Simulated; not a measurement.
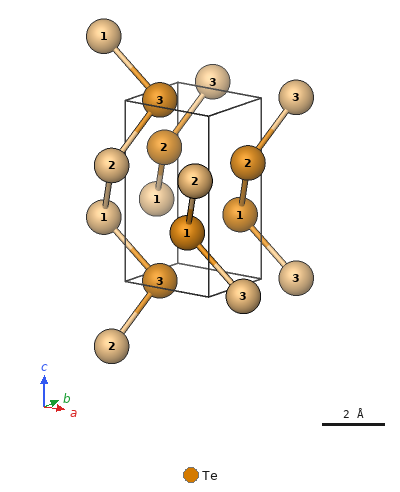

The structure as given in the input (ball-and-stick view of the cell of the calculation, seen slightly off an axis; neighbours outside the cell are drawn fainter; atoms are numbered from 1 in the order of the input). An atom can appear more than once, as a periodic image.

**Field-gradient calculation, with input and output: Te**

- system: Te (P3₁21, 3 atoms in the cell)
- method: DFT, LDA, all-electron PAW with datasets made for the crystal, scalar-relativistic, no spin polarisation

The structure derives from an entry of the Crystallography Open Database. It belongs to a series of runs on one base structure; here: volume scaled by 1.01, crystal datasets. Figures and captions count atoms from 1; the log counts them from 0 in places.

### The input
```yaml
crystal:
  lattice:
    - [4.4728101969, 0.0, 0.0]
    - [-2.2364050985, 3.8735672569, 0.0]
    - [0.0, 0.0, 5.94468453]
  atoms:
    - { symbol: Te, position: [0.745, 0.0, 0.3333333333] }
    - { symbol: Te, position: [0.0, 0.745, 0.6666666667] }
    - { symbol: Te, position: [0.255, 0.255, 0.0] }
kpoints:
  mp_grid: { grid: [9, 9, 6] }
scf:
  occupations: { method: fermi_dirac, width: 0.08 }
hamiltonian:
  xc: lda
  pseudopotentials: { kind: all_electron, datasets: crystal }
output:
  forces: true
  stress: true
  eigenvalues: true
  efg: { contact_densities: true }
```

Hardware: 1 thread of Arm Neoverse V2, 24 GiB of memory available, shared host.

Launched with:
```bash
dft run input.yaml --threads 1 --pin off --max-ram 6144MiB --backend cpu --events-out ev --progress --plain --runs-dir out
```

### The program's output
```
hamiltonian.pseudopotentials.datasets: crystal makes datasets for this crystal and solves the spheres of its atoms anew in each pass: cutoff 140.0 eV, the density's 700.0 eV; recipe 52c0b69a8dcf.33, for an error of 0.50 meV an atom under PBE, 1.5 meV for the cell; an energy difference from a run of another recipe may be off by several times the error for the cell, under r2SCAN by more, where some 0.1 meV an atom stays at smaller errors; Te in spheres of 1.376 Å, 6 of its electrons in bands, 10 on its site; only band paths and densities of states list, in semicore columns, the levels of the semicore shells that are solved separately: 4d of Te
Te: output.efg is read without spin–orbit coupling, which moves field gradients at and beside such atoms by some per cent and up to a factor of two; PAW files take it under magnetization.noncollinear and magnetization.spin_orbit
Engine: dft, aarch64-unknown-linux-gnu
Pseudopotentials: kind: all_electron
Pseudopotential: Te, paw, valence charge 16, recommended cutoff 140 eV (normal), crystal/all_electron/lda/scalar/gaussian/Te, Koelling and Harmon's equation, gaussian nucleus
Functional definition: SPW92
  exchange = slater_x
  correlation = pw_c
Crystal: 3 atoms, lattice volume = 102.996 Å³
Basis set: ecut = 140 eV, 413 PW (Γ)
Bands: 13, of which v1, the nominal top of the filled ones, is band 9 counted from 1 (8 counted from 0)
Symmetry: 6 space group operations
Space group: P3121 (ITA 152), of the structure as read, at distance tolerance 4.7e-5 Å
k-points: 62 of 486 (time reversal used)
Non-local potential: Te, projectors of the file, l = 0: 1, l = 1: 1
PAW form: soft (Blöchl's): semilocal exchange-correlation on the pseudo side does not see the compensation charge
PAW one-centre angular grid: Te, 110 points (default); XC on its mesh's 1857 points in the sphere
Initial density: superposition of atomic densities (neutral atoms: chi_scale 0, normalization atom)
Initial wavefunctions: pseudopotential atomic-orbital guess
Functional: x = slater, c = lda
iter 1 solved again at ethr=1.07e-3 eV; its pass at ethr=1.00e-1 eV (dr2=1.92e-1 eV) is discarded
SCF iter   1: F=—  HF=-554195.298732 eV  |F-HF|=—  |Δ(HF+E_count)|=         —  Δρ=1.57e-2  dr2=1.90e-1  ethr=1.07e-3  ⟨swp⟩=5.4  Hψ=5693  notcnv=0
preconditioner: auto → Kerker (q_TF=auto, 2.040 Å⁻¹)  [metal: Δε(μ)=0.196 eV  Ē_g=8.100 eV  σ=0.080 eV  W_gap=0.48  n_scr=20 (ndim 8)  ℏωp=15.5 eV  f_vac=0.000  D(μ)=0.07/eV (n_scr^D=0)]
SCF iter   2: F=—  HF=-554195.240874 eV  |F-HF|=—  |Δ(HF+E_count)|=   5.79e-2  Δρ=8.67e-3  dr2=5.96e-2  ethr=1.06e-3  ⟨swp⟩=2.0  Hψ=1452  notcnv=0  defer=3
preconditioner: auto → Resta (q_TF=auto, 2.040 Å⁻¹)  ε∞=4.7  [insulator: Δε(μ)=0.525 eV  Ē_g=8.089 eV  σ=0.080 eV  W_gap=0.51  n_scr=20 (ndim 8)  ℏωp=15.5 eV  f_vac=0.000  D(μ)=0.08/eV (n_scr^D=0)  ε∞_Penn≈4.7]
iter 3 solved again at ethr=5.52e-6 eV; its pass at ethr=3.31e-4 eV (dr2=9.94e-4 eV) is discarded
SCF iter   3: F=—  HF=-554195.221302 eV  |F-HF|=—  |Δ(HF+E_count)|=   1.96e-2  Δρ=1.09e-3  dr2=1.01e-3  ethr=5.52e-6  ⟨swp⟩=2.9  Hψ=3922  notcnv=0  defer=1
SCF iter   4: F=—  HF=-554195.221293 eV  |F-HF|=—  |Δ(HF+E_count)|=   9.64e-6  Δρ=4.10e-4  dr2=1.56e-4  ethr=5.52e-6  ⟨swp⟩=2.0  Hψ=1398  notcnv=0  defer=1
SCF iter   5: F=—  HF=-554195.221332 eV  |F-HF|=—  |Δ(HF+E_count)|=   3.94e-5  Δρ=1.69e-4  dr2=3.13e-5  ethr=8.67e-7  ⟨swp⟩=2.0  Hψ=1391  notcnv=0  defer=1
SCF iter   6: F=—  HF=-554195.221317 eV  |F-HF|=—  |Δ(HF+E_count)|=   1.47e-5  Δρ=2.39e-5  dr2=8.81e-7  ethr=1.74e-7  ⟨swp⟩=2.0  Hψ=1393  notcnv=0
SCF iter   7: F=-554195.221318 eV  HF=-554195.221318 eV  |F-HF|=1.36e-8  |Δ(HF+E_count)|=   4.34e-7  Δρ=5.54e-6  dr2=4.21e-8  ethr=4.89e-9  ⟨swp⟩=3.3  Hψ=1732  notcnv=0
SCF 1 converged in 7 iterations: F = -554195.221309 eV  dr2 = 4.21e-8
  Residual-converged pass: ⟨swp⟩=4.0  Hψ=2116  notcnv=0  max |occ|·‖R‖ = 6.4e-6 eV (tolerance 6.5e-6 eV)  dr2=4.35e-8  dr2_onsite=2.57e-8  max |Δocc| = 4.7e-8
  greatest PAW one-centre occupation: 0.833 electrons in one spin orbital (limit 2), on the Te atom at site 2 (counted from 0), in its partial waves of l = 0
SCF converged after 7 iterations
Free energy (F): -554195.221309 eV
Harris-Foulkes:  -554195.221309 eV  (|F-HF|=1.36e-8)
Internal energy: -554195.219053 eV  (E = F + TS)
E sigma→0 (E₀):  -554195.220181 eV
Entropy (-TS):   -0.002256 eV (-0.752 meV/atom)
Past the cutoff: the bands carry plane waves up to 1.75 times it, of which those up to 1.5 times it add -0.000704 eV an atom, each by itself; the spheres take 0.000129 eV an atom off the energy for waves past 1.75 times it
By the cutoff:   a pressure is off by up to 0.005 GPa (1.2 times the spheres' own share and the shells' term, over an atom's volume, and 0.004 GPa: a bound that held against runs at twice the plane waves)
Past the cutoffs: a stress includes 0.0009 GPa for waves and charges beyond them, in addition to the slope of what the spheres take
In the spheres:  the bands' charges fall short by 5.4e-7 e at most (sound up to 1e-3), those of shells solved beside the bands by 2.7e-7 e (sound up to 5e-4)
Fermi energy:    10.351862 eV
--- Per-component energies (eV) ---
  E_band       = 82.496969
  E_kinetic    = 233.159687
  E_local      = -4414.945327  (includes V_loc(G=0)·N_el)
  E_nonlocal   = 18.993478
  E_hartree    = 2059.427437
  E_xc         = -264.967986
  E_vxc        = -306.501517  (∫ρ·V_xc dr)
  E_paw        = -561457.899912  (= ΣΔE_a)
  E_vpaw       = -13953.457358  (= ΣTr[D̂ρ^β])
  E_ewald      = -4755.386824
  E_smearing   = -0.002256  (= −TS)
  E_closure    = 14386.400394  (closes the sum)
  Σ components = -554195.221309   (vs F -554195.221309, Δ=0.00e0)
  The terms above E_closure are by the made datasets' own strengths, without shells solved beside the bands.
--- Forces (eV/Å), atoms counted from 1 ---
  atom   1  Te    -0.41263435    -0.00000000    -0.00000000
  atom   2  Te     0.20631717    -0.35735183    -0.00000000
  atom   3  Te     0.20631717     0.35735183     0.00000000
  max |Σ_I F_I| component: 8.33e-17 eV/Å
--- Stress (GPa, compression-positive) ---
       -0.892514       0.000000       0.000000
        0.000000      -0.892514      -0.000000
        0.000000      -0.000000      -0.587203
  P = ⅓ Tr σ = -0.7907 GPa (-7.907 kbar)
  It holds what live shells' own plane waves past their cutoff add
--- PAW observables at the nuclei: V_zz in 10²¹ V/m², potentials from the cell's mean, atoms counted from 1 ---
  atom   1  Te V_zz =   -58.549805   η = 0.3579   by run symmetry: allowed
            electrostatic potential = -8642.565341 V   contact ρ = 1462810.947276 e/Å³
  atom   2  Te V_zz =   -58.549805   η = 0.3579   by run symmetry: allowed
            electrostatic potential = -8642.565341 V   contact ρ = 1462810.947266 e/Å³
  atom   3  Te V_zz =   -58.549805   η = 0.3579   by run symmetry: allowed
            electrostatic potential = -8642.565341 V   contact ρ = 1462810.947266 e/Å³
--- Band table (eV; the first three rows and the last of 62) ---
  k-point 0: bands = ["-3.4773", "-0.1501", "-0.1501", "7.1678", "7.3710", "7.3710", "8.6305", "8.6305", "9.6460", "11.2919", "11.2919", "11.9756", "15.1652"]
  k-point 1: bands = ["-3.3762", "-1.0852", "0.8131", "6.8861", "7.2318", "7.6738", "8.6644", "8.7243", "9.5921", "11.1497", "11.1578", "11.7210", "14.9406"]
  k-point 2: bands = ["-3.0754", "-1.9104", "1.6354", "6.3569", "7.4021", "7.7385", "8.8568", "8.8673", "9.4268", "10.9397", "10.9442", "11.2573", "14.5277"]
  k-point 61: bands = ["-1.7720", "-1.7720", "0.3408", "5.0497", "5.3525", "5.3525", "9.0993", "10.2154", "10.2154", "10.3266", "11.8405", "11.8405", "16.0377"]
  guard bands above this table: 0 of the run's 13 bands, where the rule asks 2: the bands that hold charge and the lowest empty level above them stay in the table. A level can be missing at the table's top as with no guard band: raise scf.n_extra_bands
```

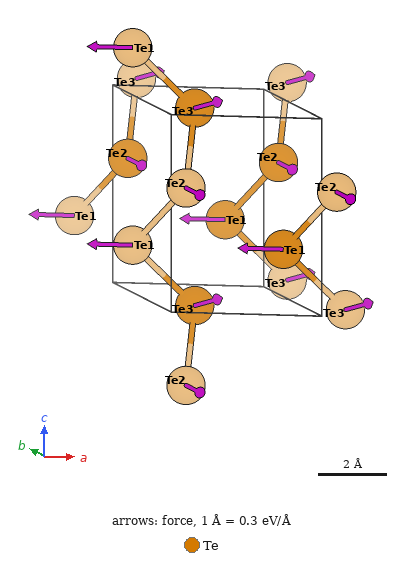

Forces on the atoms as pink arrows (ball-and-stick view of the cell of the calculation, seen slightly off an axis; neighbours outside the cell are drawn fainter; atoms are numbered from 1 in the order of the input). The largest act on all 3 Te atoms (0.41 eV/Å). The geometry is not a stationary point of this energy.

### Key numbers

```csv
quantity,value
outcome,converged
space group (tolerance 0.01 Å),P3₁21 (152)
electrons in bands,18
free energy,−554195.2213 eV
Fermi energy,10.352 eV
pressure,−0.79 GPa
field gradient V_zz (10²¹ V/m²),"Te −58.55, Te −58.55, Te −58.55"
largest force (length of the vector),0.413 eV/Å
wall time,10 s
peak memory,0.53 GiB
```

### Remarks

Warnings of the run: the field gradients leave out spin–orbit coupling.
